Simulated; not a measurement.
System: AlCo, space group Pm-3m (No. 221).

The given structure:
```yaml
crystal:
  lattice:
    - [0.00000, -2.85190, 0.00000]
    - [0.00000, 0.00000, -2.85190]
    - [8.55571, 0.00000, 0.00000]
  atoms:
    - { symbol: Al, position: [0.00000, 0.00000, 0.24998] }
    - { symbol: Al, position: [0.00000, 0.00000, 0.58332] }
    - { symbol: Al, position: [0.00000, 0.00000, 0.91665] }
    - { symbol: Co, position: [0.50000, 0.50000, 0.08332] }
    - { symbol: Co, position: [0.50000, 0.50000, 0.41665] }
    - { symbol: Co, position: [0.50000, 0.50000, 0.74998] }
```

How it was computed, with an electronic-structure code: rigid opening of a crystal across a plane by lengthening cell vector c along the normal, one cut a cell, unrelaxed, by plane-wave density functional theory with PAW datasets, free energies less that of the undisturbed cell; scalar-relativistic. Level: PBE, no spin polarisation.

```csv
setting,value
wave cutoff,420 eV
k mesh,21×21×7
occupations,Gaussian
smearing width,0.15 eV
k shift,"(0, 0, 0) (mesh steps)"
start,relaxed
height of the cut,0 (fraction of cell vector c)
```

Predict the separation energy and traction against opening. The opening takes the values −0.30, −0.15, 0.00, 0.25, 0.50, 0.75, 1.00, 1.50, 2.00, 3.00, 4.50, 6.00 Å.

The energy levels off at about 6100 mJ/m², the work of separating the two rigid halves, or 3050 mJ/m² for each new face on average. The energy rises on both sides of the starting structure, which is therefore the lowest of these points. The separation energy is 838.0 mJ/m² at opening −0.30 Å and 6101.4 mJ/m² at 6.00 Å; the lowest computed point is at opening 0.00 Å (0.0 mJ/m²), and no other minimum shows. The traction goes from −62.89 GPa at opening −0.30 Å to 0.04 GPa at 6.00 Å, not monotonically, with a high of 33.00 GPa at 0.50 Å. The greatest sampled traction is 33 GPa.

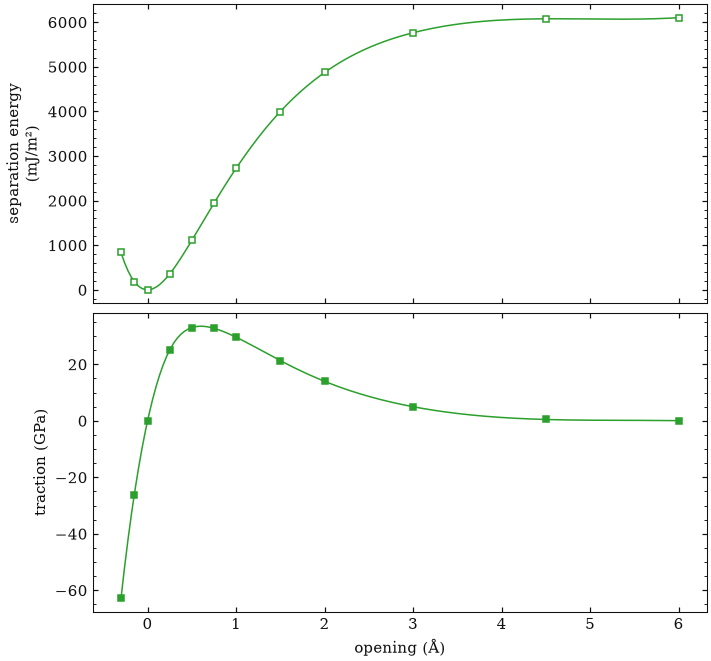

Limits of the calculation: no spin polarisation, a magnetic state may lie lower.

Cost: 12 of the runs behind this (PBE single point; inputs of 6 atoms) took 7.2 to 28 s of wall time each (median 15 s), on 2 threads of Intel Xeon 6975P-C (Granite Rapids). Launch command: `dft run input.yaml --threads 2 --pin off --max-ram 5120MiB --backend cpu --events-out ev --progress --plain --runs-dir out`. The hosts were shared with other jobs. The program was a development build.
